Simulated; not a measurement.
System: Ta₂O₅.

Space group P2/m; the calculation finds a residual pressure of about 4 GPa at this fixed cell. Spin-orbit coupling, left out here, splits and shifts the levels of such heavy elements, by tenths of an eV up to several eV. The cell comes from a database of computed structures, not from a measurement.

```cif
data_structure
_symmetry_space_group_name_H-M 'P 1'
_symmetry_Int_Tables_number 1
_cell_length_a 3.8414
_cell_length_b 3.8627
_cell_length_c 6.7776
_cell_angle_alpha 90.000
_cell_angle_beta 105.568
_cell_angle_gamma 90.000
_cell_volume 96.88
loop_
_atom_site_label
_atom_site_type_symbol
_atom_site_fract_x
_atom_site_fract_y
_atom_site_fract_z
_atom_site_occupancy
Ta1 Ta 0.64953 0.00000 0.79131 1
Ta2 Ta 0.35047 0.00000 0.20869 1
O1 O 0.66212 0.50000 0.79833 1
O2 O 0.33788 0.50000 0.20167 1
O3 O 0.18976 0.00000 0.87062 1
O4 O 0.81024 0.00000 0.12938 1
O5 O 0.50000 0.00000 0.50000 1
```

Method: DFT PBE, scalar-relativistic, plane waves, PAW.

> What makes up the frontier states of this crystal?

It is gapped, with a Kohn–Sham gap of 2.3 eV at the computed k-points.
- The top of the valence band: O 2p (over 95 %) by Löwdin projection on a minimal orbital set; in space O over 95 % and Ta little.
- The bottom of the conduction band: Ta 5d (95 %) by Löwdin projection on a minimal orbital set; in space Ta about 55 % and O about 45 %. The two measures disagree here: the projection uses a minimal set of atomic orbitals, while the spatial cells share out diffuse density by volume.

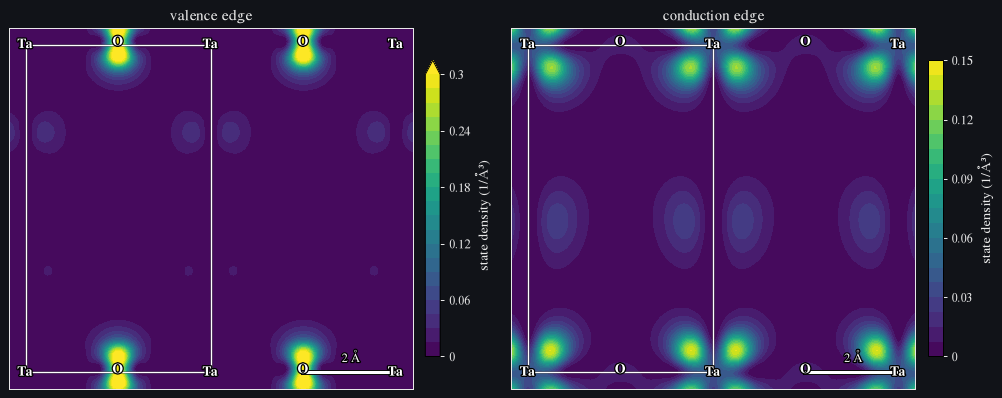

Computed densities of these states (windows −0.6 to 0.0 eV and +2.3 to +2.9 eV about the valence-band maximum) on the (101̄) plane of the conventional cell.

In a PAW calculation such maps are meaningful between the atoms, not at the nuclei.

Cost: of two timed runs behind this (inputs of 7 atoms), the shorter took 6.4 s of wall time and the longer 38 s, on 2 threads of Arm Neoverse V2. Launch command: `dft run input.yaml --threads 2 --pin off --max-ram 4096MiB --backend cpu --events-out ev --progress --plain --runs-dir out`. The hosts were shared with other jobs. The program was a development build.
